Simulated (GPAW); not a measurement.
# GaS (P6_3/mmc) in GPAW: a series of runs

Aim: see how the results for GaS move with the level of theory and the settings. Levels: LDA, PBEsol. Tasks: equation of state.

All numbers are computed with GPAW 26.7.0; they aren't measurements. Logs are shortened: lines on timing, memory, paths and dates and some standing lists are left out, and cuts for length are marked. The log counts tension as positive stress, the text compression.

**1. The structure**

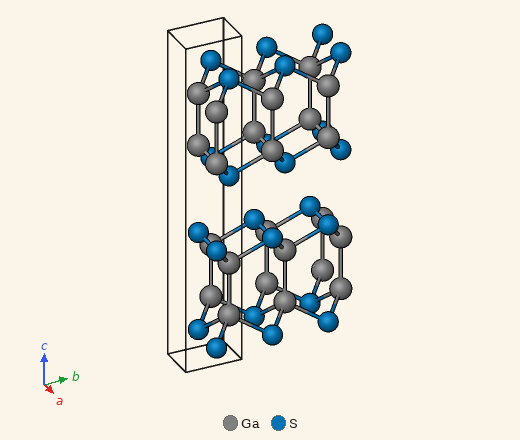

The structure, seen slightly off an axis (gallium grey, sulfur blue).

**2. Equation of state, LDA**

run.py

```python
from ase import Atoms
from ase.eos import EquationOfState
from ase.io import Trajectory
from ase.units import GPa
from gpaw import GPAW, PW

atoms = Atoms(['Ga', 'Ga', 'Ga', 'Ga', 'S', 'S', 'S', 'S'],
              cell=[[3.585, 0.0, 0.0],
                    [-1.7925, 3.1047010726, 0.0],
                    [0.0, 0.0, 15.5]],
              scaled_positions=[[0.6666666667, 0.3333333333, 0.83],
                                [0.3333333333, 0.6666666667, 0.33],
                                [0.6666666667, 0.3333333333, 0.67],
                                [0.3333333333, 0.6666666667, 0.17],
                                [0.6666666667, 0.3333333333, 0.4],
                                [0.3333333333, 0.6666666667, 0.9],
                                [0.6666666667, 0.3333333333, 0.1],
                                [0.3333333333, 0.6666666667, 0.6]],
              pbc=True)

traj = Trajectory('eos.traj', 'w')
volumes, energies = [], []
for x in [0.94, 0.96, 0.98, 1.0, 1.02, 1.04, 1.06]:
    a = atoms.copy()
    a.set_cell(atoms.cell * x**(1 / 3), scale_atoms=True)
    calc = GPAW(mode=PW(600),
                xc='LDA',
                kpts={'size': (6, 6, 2), 'gamma': True},
                occupations={'name': 'fermi-dirac', 'width': 0.05},
                nbands=35,
                convergence={'density': 1e-05, 'energy': 1e-05},
                maxiter=150,
                txt=f'eos-{x:.2f}.txt')
    a.calc = calc
    energies.append(a.get_potential_energy(force_consistent=True))
    volumes.append(a.get_volume())
    p = -a.get_stress()[:3].mean() / GPa
    calc.write(f'eos-{x:.2f}.gpw')
    traj.write(a)
    print(f'{x:.2f} {volumes[-1]:10.4f} A^3 {energies[-1]:14.6f} eV {p:9.3f} GPa', flush=True)

v0, e0, B = EquationOfState(volumes, energies, eos='birchmurnaghan').fit()
print(f'V0 = {v0:.4f} A^3, E0 = {e0:.6f} eV, B0 = {B / GPa:.2f} GPa')
```

Potentials or basis: the program's PAW data sets (release 1.2.1) made for this functional, pw.

Launch:

```console
OMP_NUM_THREADS=1 python run.py
```

What it wrote:

```text
__  _  _
 | _ |_)|_||  |
 |__||  | ||/\| - 26.7.0

Input parameters:
  mode=PW(ecut=600.0),
  convergence={'density': 1e-05, 'energy': 1e-05},
  kpts=MonkhorstPack(size=(6, 6, 2), gamma=True),
  maxiter=150,
  nbands=35,
  occupations=Occupations(name='fermi-dirac', width=0.05),
  xc=XC(name='LDA')

Diagonalizing LCAO Hamiltonian
Converting LCAO to pw mode

        S

           Ga

        S  Ga

        Ga S

        Ga

           S

Atoms  # Å, Bohr magnetons
|   | symbol |         x |        y |         z |    initial magnetic moments |
|---|--------|-----------|----------|-----------|-----------------------------|
| 0 |     Ga |  1.755908 | 1.013774 | 12.602375 | ( 0.0000,  0.0000,  0.0000) |
| 1 |     Ga | -0.000000 | 2.027548 |  5.010583 | ( 0.0000,  0.0000,  0.0000) |
| 2 |     Ga |  1.755908 | 1.013774 | 10.173002 | ( 0.0000,  0.0000,  0.0000) |
| 3 |     Ga | -0.000000 | 2.027548 |  2.581209 | ( 0.0000,  0.0000,  0.0000) |
| 4 |      S |  1.755908 | 1.013774 |  6.073434 | ( 0.0000,  0.0000,  0.0000) |
| 5 |      S | -0.000000 | 2.027548 | 13.665226 | ( 0.0000,  0.0000,  0.0000) |
| 6 |      S |  1.755908 | 1.013774 |  1.518358 | ( 0.0000,  0.0000,  0.0000) |
| 7 |      S | -0.000000 | 2.027548 |  9.110151 | ( 0.0000,  0.0000,  0.0000) |

Unit cell  # Å
| periodic |         x |        y |         z |   lengths |     angles |
|----------|-----------|----------|-----------|-----------|------------|
|      yes |  3.511816 | 0.000000 |  0.000000 |  3.511816 |  90.000000 |
|      yes | -1.755908 | 3.041322 |  0.000000 |  3.511816 |  90.000000 |
|      yes |  0.000000 | 0.000000 | 15.183585 | 15.183585 | 120.000000 |

Number of symmetries: 12
Symmetry operations  # r_c * U_cc + t_c -> r_c
|    | kind |            matrix            |
|----|------|------------------------------|
|  0 |  σ   |  1, 1, 0,  0,-1, 0,  0, 0, 1 |
|  1 |  S6  |  1, 1, 0, -1, 0, 0,  0, 0,-1 |
|  2 |  E   |  1, 0, 0,  0, 1, 0,  0, 0, 1 |
|  3 |  C2  |  1, 0, 0, -1,-1, 0,  0, 0,-1 |
|  4 |  C2  |  0, 1, 0,  1, 0, 0,  0, 0,-1 |
|  5 |  C3  |  0, 1, 0, -1,-1, 0,  0, 0, 1 |
|  6 |  S6  |  0,-1, 0,  1, 1, 0,  0, 0,-1 |
|  7 |  σ   |  0,-1, 0, -1, 0, 0,  0, 0, 1 |
|  8 |  σ   | -1, 0, 0,  1, 1, 0,  0, 0, 1 |
|  9 |  i   | -1, 0, 0,  0,-1, 0,  0, 0,-1 |
| 10 |  C3  | -1,-1, 0,  1, 0, 0,  0, 0, 1 |
| 11 |  C2  | -1,-1, 0,  0, 1, 0,  0, 0,-1 |

BZ-sampling:
  Number of BZ points: 72
  Number of IBZ points: 14

  Monkhorst-Pack size: [6, 6, 2]
  Monkhorst-Pack shift: [0.08333333333333333, 0.08333333333333333, 0.25]

K-points  # in reciprocal-cell coordinates
|     |                                coordinates |     weight |
|-----|--------------------------------------------|------------|
|   0 | (  0.00000000,   0.00000000,   0.00000000) | 0.01388889 |
|   1 | (  0.00000000,   0.00000000,   0.50000000) | 0.01388889 |
|   2 | (  0.16666667,   0.00000000,   0.00000000) | 0.08333333 |
|   3 | (  0.16666667,   0.00000000,   0.50000000) | 0.08333333 |
|   4 | (  0.33333333,  -0.16666667,   0.00000000) | 0.08333333 |
|   5 | (  0.33333333,  -0.16666667,   0.50000000) | 0.08333333 |
|   6 | (  0.33333333,   0.00000000,   0.00000000) | 0.08333333 |
|   7 | (  0.33333333,   0.00000000,   0.50000000) | 0.08333333 |
|   8 | (  0.33333333,   0.33333333,   0.00000000) | 0.02777778 |
|   9 | (  0.33333333,   0.33333333,   0.50000000) | 0.02777778 |
| ... |                                            |            |
|  13 | (  0.50000000,   0.50000000,   0.50000000) | 0.04166667 |

Plane wave coefficients: 5442
Cutoff: 600.0 eV

Spin-components: 1 (collinear spins)
Bands:           35
Projectors:      40
Spin-degeneracy: 2
Datatype:        complex128

Parallelization:
  kpt:    1
  domain: 1
  band:   1

Density:
  Valence electrons: 36.0
  Components: 1
  Grid points: [20 20 90]
  Charge: 0.0  # |e|

Potential:
  Grid points: [20 20 90]

species:
  Ga:
    name:    Gallium
    Z:       31.0
    valence: 3
    core:    28
    charge:  0.0  # [|e|]
    compensation charges:
      type: gauss
      rc: 0.37  # [Å]
      lmax: 2
    cutoffs:
      filter: 2.06  # [Å]
      core: 4.17  # [Å]
    projectors
    | kind |    occ | energy [eV] | rcut [Å] |
    |------|--------|-------------|----------|
    |   4s |  2.000 |      -9.167 |    1.164 |
    |   4p |  1.000 |      -2.734 |    1.164 |
    |    s |        |      18.045 |    1.164 |
    |    p |        |      24.478 |    1.164 |
    |    d |        |       0.000 |    1.164 |

    Using partial waves for Ga as LCAO basis

  S:
    name:    Sulfur
    Z:       16.0
    valence: 6
    core:    10
    charge:  0.0  # [|e|]
    compensation charges:
      type: gauss
      rc: 0.24  # [Å]
      lmax: 2
    cutoffs:
      filter: 1.77  # [Å]
      core: 1.66  # [Å]
    projectors
    | kind |    occ | energy [eV] | rcut [Å] |
    |------|--------|-------------|----------|
    |   3s |  2.000 |     -17.278 |    0.974 |
    |   3p |  4.000 |      -7.106 |    0.979 |
    |    s |        |       9.933 |    0.974 |
    |    p |        |      20.105 |    0.979 |
    |    d |        |       0.000 |    0.900 |

    Using partial waves for S as LCAO basis

Reference energy: -254530.560185  # eV

eigensolver:
  PPCG
  Converge bands: occupied
  niter=2

density mixing:
  MSR1-Mixer
  Pratt-step length: 0.05
  Maximum mixing coefficient: 0.75
  Old densities: 10
  SVD Regularization: 0.005
  Good broyden scale: 1.0
  Trust region scale: 1.0
  Backstep threshold: 4.0
  History deletion threshold: 6.0
  Fourier metric: weight=20.0, sigma=0.015

occupation numbers:
  Fermi-Dirac:
    width: 0.0500  # eV

poisson solver:
  ecut: 4800.0  # eV

xc functional:
  name: None

convergence criteria:
- Maximum integral of absolute [dens]ity change: 1e-05 electrons / valence electron
- Maximum [total energy] change in last 3 cyles: 1e-05 eV / valence electron
- Maximum integral of absolute [eigenst]ate change: 4e-08 eV^2 / valence electron
maximum number of iterations: 150

SCF iterations
|iter     | |      energy | eigst |  dens |
|---------|-|-------------|-------|-------|
|iter:   1| |  -38.773098 | +0.19 |       |
|iter:   2| |  -38.758064 | -1.63 | -0.94 |
|iter:   3| |  -38.478359 | -1.41 | -0.97 |
|iter:   4| |  -38.139304 | -1.92 | -1.28 |
|iter:   5| |  -38.122640 | -2.94 | -1.72 |
|iter:   6| |  -38.144823 | -3.34 | -1.97 |
|iter:   7| |  -38.110940 | -3.76 | -1.98 |
|iter:   8| |  -38.110934 | -5.19 | -2.78 |
|iter:   9| |  -38.110936c| -6.72 | -3.54 |
|iter:  10| |  -38.110936c| -7.92c| -4.15 |
|iter:  11| |  -38.110936c| -8.20c| -4.74 |
|iter:  12| |  -38.110936c| -8.75c| -5.46c|

Converged in 12 steps
Energy contributions relative to reference atoms: (reference = -254530.560185)

Energy contributions:
  Kinetic:         107.914968
  Coulomb:         -95.663496
  Zero:              0.443838
  External:          0.000000
  Xc:              -50.806245
  Entropy:          -0.000000
  Spinorbit:         0.000000
  ----------------------------
  Free energy:     -38.110936
  Extrapolated:    -38.110936

dipole moment: (-0.000051, -0.000089, -0.000445)  # |e|*Ang

Fermi level: 5.593
Eigenvalues  # (at kpt = [0.000, 0.000, 0.000])
| band index |      eig [eV] | occ [0-2] |
|------------|---------------|-----------|
|          0 |        -9.807 |     2.000 |
|        ... |               |           |
|         10 |         3.260 |     2.000 |
|         11 |         3.286 |     2.000 |
|         12 |         3.286 |     2.000 |
|         13 |         3.311 |     2.000 |
|         14 |         3.311 |     2.000 |
|         15 |         3.414 |     2.000 |
[... 8 lines left out ...]
|         24 |         9.641 |     0.000 |
|         25 |         9.641 |     0.000 |
|        ... |               |           |
|         34 |        14.449 |     0.000 |

Gap: 1.350 eV
Transition (v -> c):
  (s=0, k=0, n=17, [0.00, 0.00, 0.00]) -> (s=0, k=12, n=18, [0.50, 0.50, 0.00])
Direct/indirect transitions are different
Direct gap: 1.786 eV
Transition at: (s=0, k=0, n=17, [0.00, 0.00, 0.00])

Stress tensor  # eV/Ang^3
|         x |         y |         z |
|-----------|-----------|-----------|
| -0.025751 |  0.000000 |  0.000000 |
|  0.000000 | -0.025751 |  0.000000 |
|  0.000000 |  0.000000 | -0.012802 |

# Writing to eos-0.94.gpw (mode='')
```

It took 8.6 min on 1 thread of Intel Xeon Platinum 8259CL at 2.50GHz (Skylake/Cascade Lake), shared host; peak memory 0.51 GiB.

What came out:

```
Equilibrium volume                        : 21.10 Å³/atom
Bulk modulus at fixed shape and positions : 80 GPa
Pressure derivative of the bulk modulus   : 4.7
```

Energy against volume, from the lowest point:
```tsv
volume (Å³/atom)	energy (meV/atom)
20.271	8.64
20.702	1.88
21.134	0.00
21.565	2.45
21.996	8.78
22.428	18.53
22.859	31.36
```

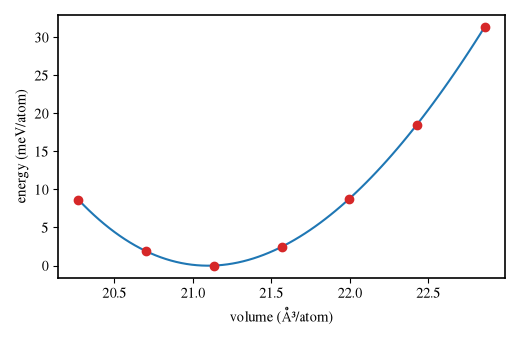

Energy against volume with the fitted curve.

Caveat: the cell was scaled at fixed shape and fractional positions, which overstates the stiffness of a crystal with free parameters, most of all of layers and chains.

**3. Equation of state, PBEsol**

run.py: that of step 2 with these lines changed.

```diff
@@ -4,3 +4,5 @@
 from ase.units import GPa
-from gpaw import GPAW, PW
+from gpaw import GPAW, PW, setup_paths
+
+setup_paths.insert(0, '.')
 
@@ -26,3 +28,3 @@
     calc = GPAW(mode=PW(600),
-                xc='LDA',
+                xc='PBEsol',
                 kpts={'size': (6, 6, 2), 'gamma': True},
```

Potentials or basis: PAW data sets generated in the run's folder for this functional, pw.

Launch:

```console
gpaw-setup -f PBEsol Ga S
OMP_NUM_THREADS=1 python run.py
```

Wall time 9 min (1 thread of Intel Xeon Platinum 8259CL at 2.50GHz (Skylake/Cascade Lake), shared host); peak memory 0.51 GiB.

The run converged. Its results:

```yaml
Equilibrium_volume: 21.72 Å³/atom
Bulk_modulus_at_fixed_shape_and_positions: 74 GPa
Pressure_derivative_of_the_bulk_modulus: 4.7
```

Energy against volume, from the lowest point:
| volume (Å³/atom) | energy (meV/atom) |
| --- | --- |
| 20.271 | 25.28 |
| 20.702 | 11.87 |
| 21.134 | 3.63 |
| 21.565 | 0.00 |
| 21.996 | 0.50 |
| 22.428 | 4.67 |
| 22.859 | 12.14 |

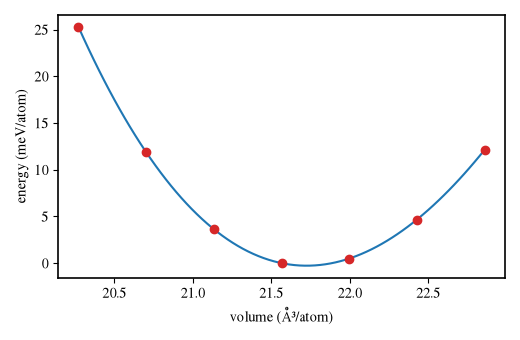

E(V) and its fit.

Caveat: the cell was scaled at fixed shape and fractional positions, which overstates the stiffness of a crystal with free parameters, most of all of layers and chains; this functional lacks dispersion, which binds the layers, so pressure and spacing across them come out too large.
